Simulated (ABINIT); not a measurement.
## Ca$_{3}$PbO: geometry relaxation (part 1 of 3)

System: Ca$_{3}$PbO (Pm-3m, 5 atoms in the cell).
Method: Kohn-Sham DFT of a periodic cell, LDA, PseudoDojo NC SR LDA v0.4.1 standard, no spin polarisation (ABINIT 10.8.3).

The structure derives from an entry of the Crystallography Open Database.

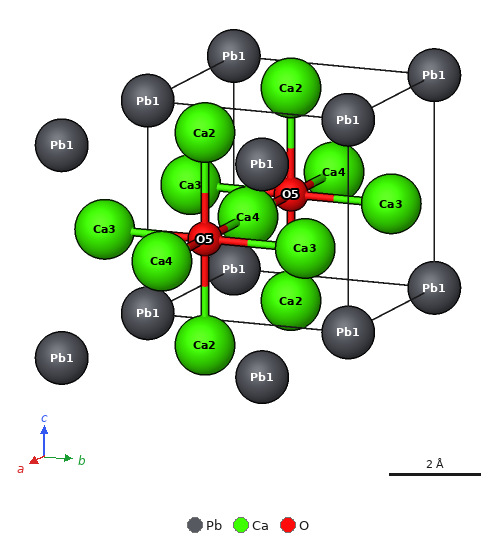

*The starting structure (ball-and-stick view of the cell of the calculation, repeated 2 × 1 × 1, seen slightly off an axis; atoms are numbered from 1 in the order of the input). An atom can appear more than once, as a periodic image.*

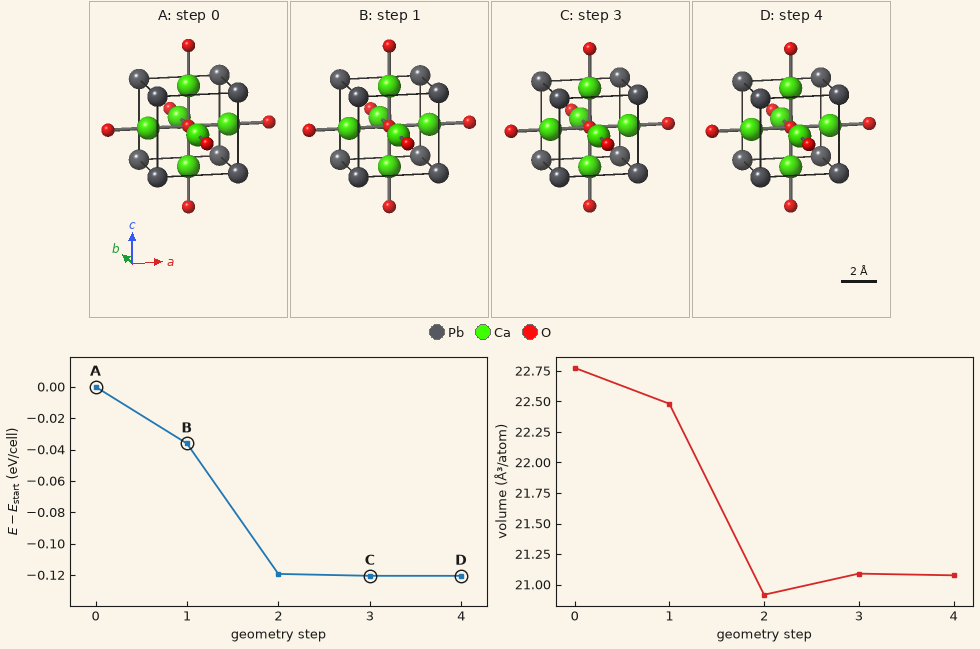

*Frames of the relaxation (ball-and-stick view of the cell of the calculation, with bonded neighbours outside it, seen slightly off an axis) above the curves, on which the letters mark them (steps are counted from 0).*

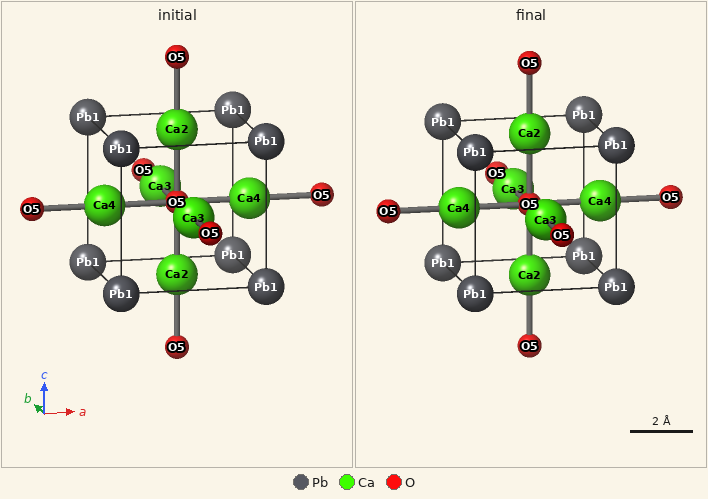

*Before (left) and after (right) the relaxation, at one scale (ball-and-stick view of the cell of the calculation, with bonded neighbours outside it, seen slightly off an axis).*

No atom moves by more than 0.005 Å relative to the cell. The volume changes by −7.5 %, with a = b = c 4.847 → 4.723 Å (−2.6 %). Distances before and after: Ca2–O5 2.424 → 2.362 Å. The space group stays Pm-3m (No. 221). After 4 geometry steps the energy has fallen by 0.121 eV per cell of the calculation. All forces vanish by symmetry, so only the cell relaxes. (Atoms are counted from 1 in the order of the input.)

The input and output of the run follow.

**Input file**
```
pp_dirpath "./"
pseudos "Pb.upf, Ca.upf, O.upf"

acell 3*1.0 Angstrom
rprim
     4.8470000000     0.0000000000     0.0000000000
     0.0000000000     4.8470000000     0.0000000000
     0.0000000000     0.0000000000     4.8470000000
ntypat 3
znucl 82 20 8
natom 5
typat 1 2 2 2 3
chkprim 0
chksymtnons 0
tolsym 1.0e-6
xred
            0.0            0.0            0.0
            1/2            1/2            0.0
            1/2            0.0            1/2
            0.0            1/2            1/2
            1/2            1/2            1/2

ecut 1142.878222 eV
ecutsm 0.5

kptopt 1
ngkpt 4 4 4
nshiftk 1
shiftk 0.0 0.0 0.0

ixc 7

nband 30
occopt 3
tsmear 0.00183747

nstep 80
tolvrs 1.0e-12

iomode 3
prteig 0
prtebands 0
prtwf 0
prtden 0

ionmov 2
optcell 2
ntime 50
tolmxf 2.0e-5
dilatmx 1.08
```

Launched with:
```bash
abinit run.abi > log 2>&1
```

**Log**
```
.Version 10.8.3 of ABINIT
 Symmetries : space group Pm -3 m (#221); Bravais cP (primitive cubic)
================================================================================
 Values of the parameters that define the memory need of the present run
     intxc =       0    ionmov =       2      iscf =       7    lmnmax =       6
     lnmax =       6     mgfft =      60  mpssoang =       3    mqgrid =    3001
     natom =       5  nloc_mem =       1    nspden =       1   nspinor =       1
    nsppol =       1      nsym =      48    n1xccc =    2501    ntypat =       3
    occopt =       3   xclevel =       1
       mpw =       12653          nfft =      216000          nkpt =          10
================================================================================
================================================================================

--------------------------------------------------------------------------------
------------- Echo of variables that govern the present computation ------------
--------------------------------------------------------------------------------
 -outvars: echo values of preprocessed input variables --------
            acell      1.8897261259E+00  1.8897261259E+00  1.8897261259E+00 Bohr
              amu      2.07200000E+02  4.00780000E+01  1.59994000E+01
          chkprim           0
      chksymtnons           0
          dilatmx      1.08000000E+00
             ecut      4.20000000E+01 Hartree
           ecutsm      5.00000000E-01 Hartree
           ionmov           2
              ixc           7
         kptrlatt        4    0    0      0    4    0      0    0    4
          kptrlen      3.66380101E+01
            natom           5
            nband          30
            ngfft          60      60      60
             nkpt          10
            nstep          80
             nsym          48
            ntime          50
           ntypat           3
           occopt           3
          optcell           2
           prtden           0
        prtebands           0
           prteig           0
            prtwf           0
            rprim      4.8470000000E+00  0.0000000000E+00  0.0000000000E+00
                       0.0000000000E+00  4.8470000000E+00  0.0000000000E+00
                       0.0000000000E+00  0.0000000000E+00  4.8470000000E+00
          spgroup         221
           tolmxf      2.00000000E-05
           tolsym      1.00000000E-06
           tolvrs      1.00000000E-12
           tsmear      1.83747000E-03 Hartree
            typat      1  2  2  2  3
           xangst      0.0000000000E+00  0.0000000000E+00  0.0000000000E+00
                       2.4235000000E+00  2.4235000000E+00  0.0000000000E+00
                       2.4235000000E+00  0.0000000000E+00  2.4235000000E+00
                       0.0000000000E+00  2.4235000000E+00  2.4235000000E+00
                       2.4235000000E+00  2.4235000000E+00  2.4235000000E+00
            xcart      0.0000000000E+00  0.0000000000E+00  0.0000000000E+00
                       4.5797512661E+00  4.5797512661E+00  0.0000000000E+00
                       4.5797512661E+00  0.0000000000E+00  4.5797512661E+00
                       0.0000000000E+00  4.5797512661E+00  4.5797512661E+00
                       4.5797512661E+00  4.5797512661E+00  4.5797512661E+00
             xred      0.0000000000E+00  0.0000000000E+00  0.0000000000E+00
                       5.0000000000E-01  5.0000000000E-01  0.0000000000E+00
                       5.0000000000E-01  0.0000000000E+00  5.0000000000E-01
                       0.0000000000E+00  5.0000000000E-01  5.0000000000E-01
                       5.0000000000E-01  5.0000000000E-01  5.0000000000E-01
            znucl       82.00000   20.00000    8.00000

================================================================================

 chkinp: Checking input parameters for consistency.

================================================================================
== DATASET  1 ==================================================================

--- !DatasetInfo
iteration_state: {dtset: 1, }
dimensions: {natom: 5, nkpt: 10, mband: 30, nsppol: 1, nspinor: 1, nspden: 1, mpw: 12653, }
cutoff_energies: {ecut:  42.0, pawecutdg:  -1.0, }
electrons: {nelect:   5.00000000E+01, charge:   0.00000000E+00, occopt:   3.00000000E+00, tsmear:   1.83747000E-03, }
meta: {optdriver: 0, ionmov: 2, optcell: 2, iscf: 7, paral_kgb: 0, }
...

 Exchange-correlation functional for the present dataset will be:
  LDA: Perdew-Wang 92 LSD fit to Ceperley-Alder data - ixc=7
  J.P.Perdew and Y.Wang, PRB 45, 13244 (1992)

 Real(R)+Recip(G) space primitive vectors, cartesian coordinates (Bohr,Bohr^-1):
 R(1)=  9.1595025  0.0000000  0.0000000  G(1)=  0.1091762  0.0000000  0.0000000
 R(2)=  0.0000000  9.1595025  0.0000000  G(2)=  0.0000000  0.1091762  0.0000000
 R(3)=  0.0000000  0.0000000  9.1595025  G(3)=  0.0000000  0.0000000  0.1091762
 Unit cell volume ucvol=  7.6845008E+02 bohr^3
 Angles (23,13,12)=  9.00000000E+01  9.00000000E+01  9.00000000E+01 degrees

 getcut: wavevector=  0.0000  0.0000  0.0000  ngfft=  60  60  60
         ecut(hartree)=     48.989   => boxcut(ratio)=   2.07905

--- Pseudopotential description ------------------------------------------------
- pspini: atom type   1  psp file is ./Pb.upf
  82.00000  14.00000  180309                  znucl, zion, pspdat
12 -1012 2 -1 1638                            pspcod,pspxc,lmax,lloc,mmax
     nproj     2     2     2

- pspini: atom type   2  psp file is ./Ca.upf
  20.00000  10.00000  180309                  znucl, zion, pspdat
12 -1012 2 -1 1724                            pspcod,pspxc,lmax,lloc,mmax
     nproj     2     2     2

- pspini: atom type   3  psp file is ./O.upf
   8.00000   6.00000  201201                  znucl, zion, pspdat
12 -1012 2 -1 926                             pspcod,pspxc,lmax,lloc,mmax
     nproj     2     2     1

   4.39798431E+03                                ecore*ucvol(ha*bohr**3)
--------------------------------------------------------------------------------

================================================================================

=== [ionmov= 2] Broyden-Fletcher-Goldfarb-Shanno method (forces)
================================================================================

--- Iteration: ( 1/50) Internal Cycle: (1/1)
--------------------------------------------------------------------------------

---SELF-CONSISTENT-FIELD CONVERGENCE--------------------------------------------

--- !BeginCycle
iteration_state: {dtset: 1, itime: 1, icycle: 1, }
solver: {iscf: 7, nstep: 80, nline: 4, wfoptalg: 0, }
tolerances: {tolvrs: 1.00E-12, }
...

     iter   Etot(hartree)      deltaE(h)  residm     vres2
 ETOT  1  -202.43796297686    -2.024E+02 2.497E-01 1.215E+03
 ETOT  2  -202.72180547987    -2.838E-01 1.702E-02 1.557E+03
 ETOT  3  -203.00249236359    -2.807E-01 7.408E-03 1.563E+02
 ETOT  4  -203.02250427225    -2.001E-02 4.833E-03 5.006E+00
 ETOT  5  -203.02284119426    -3.369E-04 2.910E-03 7.593E-01
 ETOT  6  -203.02298771391    -1.465E-04 3.015E-03 5.309E-02
 ETOT  7  -203.02301085198    -2.314E-05 1.450E-03 9.329E-03
 ETOT  8  -203.02302010339    -9.251E-06 1.203E-03 3.615E-04
 ETOT  9  -203.02302463275    -4.529E-06 5.356E-04 2.152E-05
 ETOT 10  -203.02302725813    -2.625E-06 4.200E-04 2.641E-06
 ETOT 11  -203.02302879187    -1.534E-06 2.543E-04 6.546E-06
 ETOT 12  -203.02302970395    -9.121E-07 2.550E-04 2.561E-07
 ETOT 13  -203.02303025049    -5.465E-07 2.948E-04 1.002E-06
 ETOT 14  -203.02303058173    -3.312E-07 2.904E-04 2.218E-07
 ETOT 15  -203.02303078361    -2.019E-07 5.088E-04 5.605E-07
 ETOT 16  -203.02303090638    -1.228E-07 4.979E-04 2.847E-07
 ETOT 17  -203.02303097873    -7.235E-08 1.114E-03 9.280E-08
 ETOT 18  -203.02303101984    -4.111E-08 8.061E-04 2.950E-07
 ETOT 19  -203.02303103989    -2.005E-08 1.346E-03 1.708E-07
 ETOT 20  -203.02303104902    -9.129E-09 4.939E-04 1.730E-07
 ETOT 21  -203.02303105239    -3.377E-09 6.386E-04 3.108E-08
 ETOT 22  -203.02303105359    -1.196E-09 3.124E-04 9.785E-09
 ETOT 23  -203.02303105403    -4.439E-10 3.320E-04 9.519E-09
 ETOT 24  -203.02303105426    -2.237E-10 2.662E-04 1.158E-10
 ETOT 25  -203.02303105434    -8.117E-11 2.742E-04 1.003E-10
 ETOT 26  -203.02303105442    -7.842E-11 2.140E-04 6.684E-11
 ETOT 27  -203.02303105443    -1.450E-11 2.149E-04 1.235E-11
 ETOT 28  -203.02303105443     1.194E-12 1.644E-04 1.211E-12
 ETOT 29  -203.02303105445    -1.890E-11 1.619E-04 7.431E-14

 At SCF step   29       vres2   =  7.43E-14 < tolvrs=  1.00E-12 =>converged.

 Cartesian components of stress tensor (hartree/bohr^3)
  sigma(1 1)=  1.44126161E-04  sigma(3 2)=  0.00000000E+00
  sigma(2 2)=  1.44126161E-04  sigma(3 1)=  0.00000000E+00
  sigma(3 3)=  1.44126161E-04  sigma(2 1)=  0.00000000E+00

--- !ResultsGS
iteration_state: {dtset: 1, itime: 1, icycle: 1, }
comment   : Summary of ground state results
lattice_vectors:
- [  9.1595025,   0.0000000,   0.0000000, ]
- [  0.0000000,   9.1595025,   0.0000000, ]
- [  0.0000000,   0.0000000,   9.1595025, ]
lattice_lengths: [   9.15950,    9.15950,    9.15950, ]
lattice_angles: [ 90.000,  90.000,  90.000, ] # degrees, (23, 13, 12)
lattice_volume:   7.6845008E+02
convergence: {deltae: -1.890E-11, res2:  7.431E-14, residm:  1.619E-04, diffor: null, }
etotal    :  -2.03023031E+02
entropy   :   0.00000000E+00
fermie    :   2.42674139E-01
cartesian_stress_tensor: # hartree/bohr^3
- [  1.44126161E-04,   0.00000000E+00,   0.00000000E+00, ]
- [  0.00000000E+00,   1.44126161E-04,   0.00000000E+00, ]
- [  0.00000000E+00,   0.00000000E+00,   1.44126161E-04, ]
pressure_GPa:  -4.2403E+00
xred      :
- [  0.0000E+00,   0.0000E+00,   0.0000E+00, Pb]
- [  5.0000E-01,   5.0000E-01,   0.0000E+00, Ca]
- [  5.0000E-01,   0.0000E+00,   5.0000E-01, Ca]
- [  0.0000E+00,   5.0000E-01,   5.0000E-01, Ca]
- [  5.0000E-01,   5.0000E-01,   5.0000E-01,  O]
cartesian_forces: # hartree/bohr
- [ -0.00000000E+00,  -0.00000000E+00,  -0.00000000E+00, ]
- [ -0.00000000E+00,  -0.00000000E+00,  -0.00000000E+00, ]
- [ -0.00000000E+00,  -0.00000000E+00,  -0.00000000E+00, ]
- [ -0.00000000E+00,  -0.00000000E+00,  -0.00000000E+00, ]
- [ -0.00000000E+00,  -0.00000000E+00,  -0.00000000E+00, ]
force_length_stats: {min:   0.00000000E+00, max:   0.00000000E+00, mean:   0.00000000E+00, }
...

 Integrated electronic density in atomic spheres:
 ------------------------------------------------
 Atom  Sphere_radius  Integrated_density
    1        2.00000         10.05747435
    2        2.00000          7.60997729
    3        2.00000          7.60997729
    4        2.00000          7.60997729
    5        2.00000          6.09335422

---OUTPUT-----------------------------------------------------------------------
```

The LDA cell relaxation behind this (5 atoms in its input) took 16 min of wall time on one thread of Arm Neoverse V1. The host was shared with other jobs.
